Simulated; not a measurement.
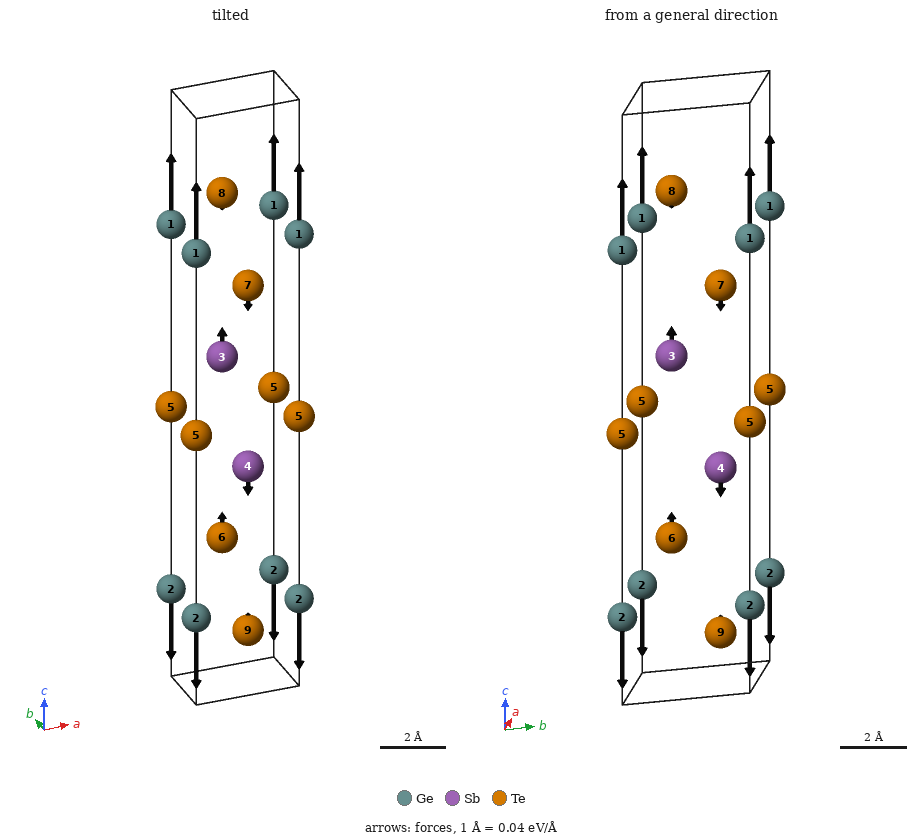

The structure above is drawn in spheres-only style and viewed slightly off an axis and from a general direction. The frame is the simulation cell; atoms at its boundary are shown with their periodic copies. The arrows are the computed forces on the atoms.

System: Ge2Sb2Te5. The numbers come from DFT PBEsol, scalar-relativistic, plane waves, PAW, using a cutoff energy of 420 eV, k-grid 11×11×3, Gaussian smearing of 0.15 eV, no spin polarisation.

### Could this be the end point of a relaxation?

No. The atoms still feel forces of up to about 0.074 eV/Å, above a usual threshold of 0.01 to 0.03 eV/Å.

### Identify the atom with the maximum force.

Ge1 and Ge2, about 0.074 eV/Å.

Provenance: a structure listed in the Materials Project. The crystal was then opened or pressed together across a cut. The program was used for an electronic-structure calculation on it.

The PBEsol single point behind this (9 atoms in its input) needed 26 s of wall time on 2 threads of Intel Xeon Platinum 8375C (Ice Lake), with a peak memory of 1.1 GiB. The host was shared with other jobs. The program was a development build.
